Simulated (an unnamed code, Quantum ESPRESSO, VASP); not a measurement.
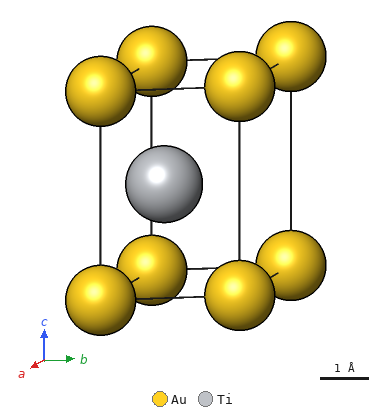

TiAu, space group P-6m2 (No. 187), a = 2.986 Å, b = 2.986 Å, c = 4.554 Å, α = 90.00°, β = 90.00°, γ = 120.00° (17.59 Å³/atom). Drawn in the spheres-only manner and seen slightly off an axis. One conventional unit cell is outlined, and atoms on its boundary appear in each equivalent place. The cell is a structure listed in the Materials Project. Other forms of this composition are known.

The cell was scaled uniformly, at fixed shape and fractional positions, in four programs or potential sets. Alike in all runs: functional PBE; k mesh 10 × 10 × 6 on the run's cell of 2 atoms; occupations fermi-dirac, width 0.05 eV; no spin polarisation; no spin-orbit coupling.

Energies from unnamed-code LAPW (all-electron):

```tsv
volume (Å³/atom)	E − E(lowest point) (meV/atom)
16.533	20.15
16.884	6.76
17.236	0.30
17.588	0.00
17.940	5.15
18.291	15.15
18.643	29.44
```

Question: What equilibrium volume and bulk modulus do these points give?

Answer: V0 = 17.43 Å³/atom, B0 = 130 GPa and B0′ = 4.9. V0 lies 0.9 % below the volume of the cell as given.

The same fit in all programs:

| program | V0 (Å³/atom) | B0 (GPa) | B0′ |
| --- | --- | --- | --- |
| unnamed-code LAPW (all-electron) | 17.43 | 130 | 4.9 |
| VASP (PBE potentials, release 64 Au, Ti_sv) | 17.42 | 129 | 4.9 |
| Quantum ESPRESSO (SSSP 1.3 efficiency) | 17.38 | 131 | 4.9 |
| unnamed code (unnamed-code PAW soft_1) | ? | ? | ? |

Question: What does the unnamed code (unnamed-code PAW soft_1) give?

Answer: V0 = 17.43 Å³/atom, B0 = 130 GPa and B0′ = 4.9. The other rows span 17.38 to 17.43 Å³/atom and 129 to 131 GPa.

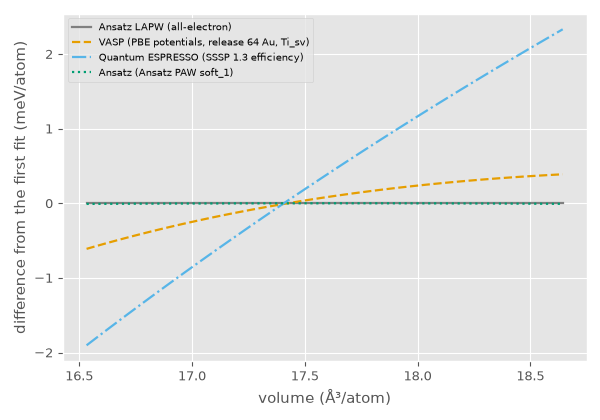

Each fitted curve, counted from its own minimum, less that of unnamed-code LAPW (all-electron). With one functional throughout, the spread comes from potentials, basis sets and numerical settings; B0′ is uncertain by a few tenths over so narrow a range.

Caveat: the cell was scaled at fixed shape and fractional positions, which overstates the stiffness of a crystal with free parameters, most of all of layers and chains.

Wall time of the runs with 2 atoms in the input: PBE equation of state in the unnamed code (2 runs), 22 s to 4.4 min each on one thread. The hosts were shared, and the unnamed code was a development build. Quantum ESPRESSO was version 7.5.
